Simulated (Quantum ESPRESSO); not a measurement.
## Run report: BN, band-structure run

The run: band-structure run of BN (R3m, 2 atoms in the cell). Method and program: Kohn-Sham DFT of a periodic cell, LDA, GBRV 1.5 LDA, no spin polarisation (Quantum ESPRESSO 7.5).

The structure derives from a Materials Project entry.

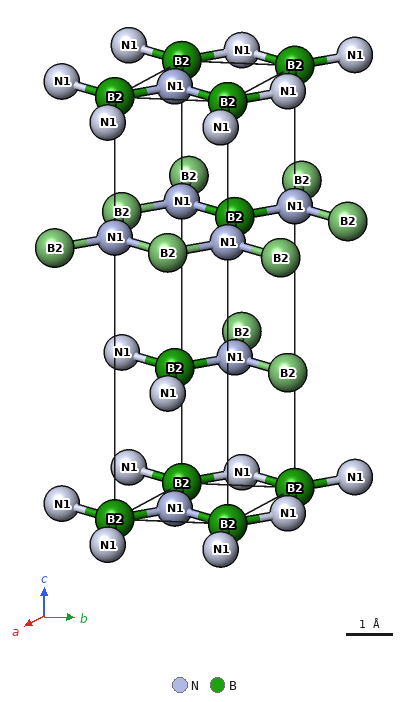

The structure as given in the input (ball-and-stick view of the cell 3 times as large as that of the calculation, set on its symmetry axes, seen at an oblique angle; neighbours outside the cell are drawn fainter; atoms are numbered from 1 in the order of the input). An atom can appear more than once, as a periodic image. Near neighbours in the periodic cell (some may lie outside the picture): N has 3 B at 1.44 Å; B has 3 N at 1.44 Å.

## Summary

```tsv
quantity	value
outcome	converged
space group (tolerance 0.01 Å)	R3m (160)
electrons treated	8
free energy	−363.7330 eV
Fermi energy	6.269 eV
gap on the k-point mesh	4.10 eV
gap on the band path	4.04 eV
pressure	−3.41 GPa
largest force (length of the vector)	0.002 eV/Å
hardware	2 threads of Intel Xeon (Granite Rapids), 32 GiB of memory available, shared host
wall time	9 s (CPU time 17 s)
peak memory	0.18 GiB
```

## Input
```
&CONTROL
  calculation = 'scf'
  prefix = 'pwscf'
  outdir = './tmp'
  pseudo_dir = './pseudo'
  tprnfor = .true.
  tstress = .true.
  disk_io = 'low'
/
&SYSTEM
  ibrav = 0
  celldm(1) = 8
  nat = 2
  ntyp = 2
  ecutwfc = 45
  ecutrho = 360
  nbnd = 9
  occupations = 'smearing'
  smearing = 'fd'
  degauss = 0.00367493
/
&ELECTRONS
  conv_thr = 4d-10
  electron_maxstep = 120
  mixing_beta = 0.5
/
ATOMIC_SPECIES
N     14.0070 n_lda_v1.2.uspp.F.UPF
B     10.8100 b_lda_v1.4.uspp.F.UPF
CELL_PARAMETERS alat
  0.2955346898502   0.1706270327353   0.7967402823206
 -0.2955346898502   0.1706270327353   0.7967402823206
  0.0000000000000  -0.3412540654705   0.7967402823206
ATOMIC_POSITIONS crystal
N      0.6672382000    0.6672382000    0.6672382000
B      0.0003288000    0.0003288000    0.0003288000
K_POINTS automatic
12 12 12 0 0 0
```

## File bands.in
```
&CONTROL
  calculation = 'bands'
  prefix = 'pwscf'
  outdir = './tmp'
  pseudo_dir = './pseudo'
  disk_io = 'low'
  verbosity = 'high'
/
&SYSTEM
  ibrav = 0
  celldm(1) = 8
  nat = 2
  ntyp = 2
  ecutwfc = 45
  ecutrho = 360
  nbnd = 9
  occupations = 'smearing'
  smearing = 'fd'
  degauss = 0.00367493
/
&ELECTRONS
  conv_thr = 1d-08
  electron_maxstep = 120
  mixing_beta = 0.5
  diago_full_acc = .true.
  startingwfc = 'random'
/
ATOMIC_SPECIES
N     14.0070 n_lda_v1.2.uspp.F.UPF
B     10.8100 b_lda_v1.4.uspp.F.UPF
CELL_PARAMETERS alat
  0.2955346898502   0.1706270327353   0.7967402823206
 -0.2955346898502   0.1706270327353   0.7967402823206
  0.0000000000000  -0.3412540654705   0.7967402823206
ATOMIC_POSITIONS crystal
N      0.6672382000    0.6672382000    0.6672382000
B      0.0003288000    0.0003288000    0.0003288000
K_POINTS crystal
60
 0.0000000000  0.0000000000  0.0000000000 1
 0.0625000000  0.0000000000  0.0000000000 1
 0.1250000000  0.0000000000  0.0000000000 1
 0.1875000000  0.0000000000  0.0000000000 1
 0.2500000000  0.0000000000  0.0000000000 1
 0.3125000000  0.0000000000  0.0000000000 1
 0.3750000000  0.0000000000  0.0000000000 1
 0.4375000000  0.0000000000  0.0000000000 1
 0.5000000000  0.0000000000  0.0000000000 1
 0.5000000000  0.0394483953 -0.0394483953 1
 0.5000000000  0.0788967906 -0.0788967906 1
 0.5000000000  0.1183451859 -0.1183451859 1
 0.5000000000  0.1577935812 -0.1577935812 1
 0.5000000000  0.1972419765 -0.1972419765 1
 0.8027580235  0.5000000000  0.1972419765 1
 0.7691182431  0.5000000000  0.2308817569 1
 0.7354784627  0.5000000000  0.2645215373 1
 0.7018386823  0.5000000000  0.2981613177 1
 0.6681989019  0.5000000000  0.3318010981 1
 0.6345591215  0.5000000000  0.3654408785 1
 0.6009193412  0.5000000000  0.3990806588 1
 0.5672795608  0.5000000000  0.4327204392 1
 0.5336397804  0.5000000000  0.4663602196 1
 0.5000000000  0.5000000000  0.5000000000 1
 0.4000000000  0.4000000000  0.4000000000 1
 0.3000000000  0.3000000000  0.3000000000 1
 0.2000000000  0.2000000000  0.2000000000 1
 0.1000000000  0.1000000000  0.1000000000 1
 0.0000000000  0.0000000000  0.0000000000 1
 0.0316928171  0.0000000000 -0.0316928171 1
 0.0633856342  0.0000000000 -0.0633856342 1
 0.0950784513  0.0000000000 -0.0950784513 1
 0.1267712685  0.0000000000 -0.1267712685 1
 0.1584640856  0.0000000000 -0.1584640856 1
 0.1901569027  0.0000000000 -0.1901569027 1
 0.2218497198  0.0000000000 -0.2218497198 1
 0.2535425369  0.0000000000 -0.2535425369 1
 0.2852353540  0.0000000000 -0.2852353540 1
 0.3169281712  0.0000000000 -0.3169281712 1
 0.3486209883  0.0000000000 -0.3486209883 1
 0.6513790117  0.3486209883  0.0000000000 1
 0.6135342588  0.3864657412  0.0000000000 1
 0.5756895059  0.4243104941  0.0000000000 1
 0.5378447529  0.4621552471  0.0000000000 1
 0.5000000000  0.5000000000  0.0000000000 1
 0.6513790117  0.6513790117  0.1972419765 1
 0.6345591215  0.6345591215  0.2308817569 1
 0.6177392313  0.6177392313  0.2645215373 1
 0.6009193412  0.6009193412  0.2981613177 1
 0.5840994510  0.5840994510  0.3318010981 1
 0.5672795608  0.5672795608  0.3654408785 1
 0.5504596706  0.5504596706  0.3990806588 1
 0.5336397804  0.5336397804  0.4327204392 1
 0.5168198902  0.5168198902  0.4663602196 1
 0.5000000000  0.5000000000  0.5000000000 1
 0.5000000000  0.0000000000  0.0000000000 1
 0.5756895059  0.0871552471  0.0871552471 1
 0.6513790117  0.1743104941  0.1743104941 1
 0.7270685176  0.2614657412  0.2614657412 1
 0.8027580235  0.3486209883  0.3486209883 1
```

Launched with:
```bash
OMP_NUM_THREADS=1 mpirun -n 2 pw.x -nk 2 -in pw.in > pw.out
OMP_NUM_THREADS=1 mpirun -n 2 pw.x -nk 2 -in bands.in > bands.out
```

## What the program printed
```
This program is part of the open-source Quantum ESPRESSO suite
     for quantum simulation of materials; please cite
         "P. Giannozzi et al., J. Phys.:Condens. Matter 21 395502 (2009);
         "P. Giannozzi et al., J. Phys.:Condens. Matter 29 465901 (2017);
         "P. Giannozzi et al., J. Chem. Phys. 152 154105 (2020);
          URL
     in publications or presentations arising from this work. More details at

     Message from routine setup:
     using ibrav=0 with symmetry is DISCOURAGED, use correct ibrav instead

     K-points division:     npool     =       2
     Subspace diagonalization in iterative solution of the eigenvalue problem:
     a serial algorithm will be used

     G-vector sticks info
     --------------------
     sticks:   dense  smooth     PW     G-vecs:    dense   smooth      PW
     Sum         881     437    159                14235     5013    1121

     Using Slab Decomposition

     bravais-lattice index     =            0
     lattice parameter (alat)  =       8.0000  a.u.
     unit-cell volume          =     123.4225 (a.u.)^3
     number of atoms/cell      =            2
     number of atomic types    =            2
     number of electrons       =         8.00
     number of Kohn-Sham states=            9
     kinetic-energy cutoff     =      45.0000  Ry
     charge density cutoff     =     360.0000  Ry
     scf convergence threshold =      4.0E-10
     mixing beta               =       0.5000
     number of iterations used =            8  plain     mixing
     Exchange-correlation=  SLA  PZ   NOGX NOGC
                           (   1   1   0   0   0   0   0)

     celldm(1)=   8.000000  celldm(2)=   0.000000  celldm(3)=   0.000000
     celldm(4)=   0.000000  celldm(5)=   0.000000  celldm(6)=   0.000000

     crystal axes: (cart. coord. in units of alat)
               a(1) = (   0.295535   0.170627   0.796740 )
               a(2) = (  -0.295535   0.170627   0.796740 )
               a(3) = (   0.000000  -0.341254   0.796740 )

     reciprocal axes: (cart. coord. in units 2 pi/alat)
               b(1) = (  1.691849  0.976789  0.418371 )
               b(2) = ( -1.691849  0.976789  0.418371 )
               b(3) = ( -0.000000 -1.953579  0.418371 )

     PseudoPot. # 1 for N  read from file:
     n_lda_v1.2.uspp.F.UPF
     Pseudo is Ultrasoft + core correction, Zval =  5.0
     Generated by new atomic code, or converted to UPF format
     Using radial grid of  729 points,  4 beta functions with:
                l(1) =   0
                l(2) =   0
                l(3) =   1
                l(4) =   1
     Q(r) pseudized with  8 coefficients,  rinner =    0.900   0.900   0.900

     PseudoPot. # 2 for B  read from file:
     b_lda_v1.4.uspp.F.UPF
     Pseudo is Ultrasoft + core correction, Zval =  3.0
     Generated by new atomic code, or converted to UPF format
     Using radial grid of  781 points,  4 beta functions with:
                l(1) =   0
                l(2) =   0
                l(3) =   1
                l(4) =   1
     Q(r) pseudized with  8 coefficients,  rinner =    1.100   1.100   1.100

     atomic species   valence    mass     pseudopotential
     N                 5.00    14.00700     N ( 1.00)
     B                 3.00    10.81000     B ( 1.00)

      6 Sym. Ops. (no inversion) found

   Cartesian axes

     site n.     atom                  positions (alat units)
         1        N      tau(   1) = (   0.0000000   0.0000000   1.5948467  )
         2        B      tau(   2) = (   0.0000000   0.0000000   0.0007859  )

     number of k points=   189  Fermi-Dirac smearing, width (Ry)=  0.0037

     Number of k-points >= 100: set verbosity='high' to print them.

     Dense  grid:    14235 G-vectors     FFT dimensions: (  45,  45,  45)

     Smooth grid:     5013 G-vectors     FFT dimensions: (  30,  30,  30)

     Initial potential from superposition of free atoms

     starting charge       7.9998, renormalised to       8.0000
     Starting wfcs are    8 randomized atomic wfcs +    1 random wfcs

     Self-consistent Calculation

     iteration #  1     ecut=    45.00 Ry     beta= 0.50
     Davidson diagonalization with overlap
     ethr =  1.00E-02,  avg # of iterations =  4.6

     total energy              =     -26.64801036 Ry
     estimated scf accuracy    <       0.39344339 Ry

     iteration #  2     ecut=    45.00 Ry     beta= 0.50
     Davidson diagonalization with overlap
     ethr =  4.92E-03,  avg # of iterations =  1.5

     total energy              =     -26.72775312 Ry
     estimated scf accuracy    <       0.04461468 Ry

     iteration #  3     ecut=    45.00 Ry     beta= 0.50
     Davidson diagonalization with overlap
     ethr =  5.58E-04,  avg # of iterations =  1.9

     total energy              =     -26.73342759 Ry
     estimated scf accuracy    <       0.00397458 Ry

     iteration #  4     ecut=    45.00 Ry     beta= 0.50
     Davidson diagonalization with overlap
     ethr =  4.97E-05,  avg # of iterations =  3.4

     total energy              =     -26.73385782 Ry
     estimated scf accuracy    <       0.00012660 Ry

     iteration #  5     ecut=    45.00 Ry     beta= 0.50
     Davidson diagonalization with overlap
     ethr =  1.58E-06,  avg # of iterations =  3.2

     total energy              =     -26.73387880 Ry
     estimated scf accuracy    <       0.00001108 Ry

     iteration #  6     ecut=    45.00 Ry     beta= 0.50
     Davidson diagonalization with overlap
     ethr =  1.38E-07,  avg # of iterations =  1.7

     total energy              =     -26.73388051 Ry
     estimated scf accuracy    <       0.00000010 Ry

     iteration #  7     ecut=    45.00 Ry     beta= 0.50
     Davidson diagonalization with overlap
     ethr =  1.21E-09,  avg # of iterations =  3.7

     total energy              =     -26.73388061 Ry
     estimated scf accuracy    <       0.00000002 Ry

     iteration #  8     ecut=    45.00 Ry     beta= 0.50
     Davidson diagonalization with overlap
     ethr =  3.03E-10,  avg # of iterations =  1.2

     End of self-consistent calculation

     Number of k-points >= 100: set verbosity='high' to print the bands.

     the Fermi energy is     6.2693 ev

!    total energy              =     -26.73388061 Ry
     estimated scf accuracy    <          3.5E-10 Ry
     smearing contrib. (-TS)   =       0.00000000 Ry
     internal energy E=F+TS    =     -26.73388061 Ry

     The total energy is F=E-TS. E is the sum of the following terms:
     one-electron contribution =      -8.71497195 Ry
     hartree contribution      =       8.40217575 Ry
     xc contribution           =      -8.40031954 Ry
     ewald contribution        =     -18.02076488 Ry

     convergence has been achieved in   8 iterations

     Forces acting on atoms (cartesian axes, Ry/au):

     atom    1 type  1   force =    -0.00000000   -0.00000000   -0.00008121
     atom    2 type  2   force =     0.00000000    0.00000000    0.00008121

     Total force =     0.000115     Total SCF correction =     0.000003

     Computing stress (Cartesian axis) and pressure

          total   stress  (Ry/bohr**3)                   (kbar)     P=      -34.13
  -0.00031306   0.00000000   0.00000000          -46.05        0.00        0.00
  -0.00000000  -0.00031306   0.00000000           -0.00      -46.05        0.00
   0.00000000   0.00000000  -0.00006998            0.00        0.00      -10.30

=------------------------------------------------------------------------------=
   JOB DONE.
=------------------------------------------------------------------------------=
```

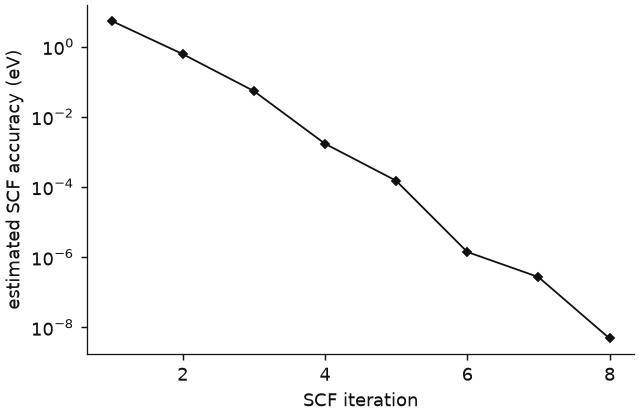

Convergence of the self-consistent field: estimated SCF accuracy against the iteration. The field takes 8 iterations in all.
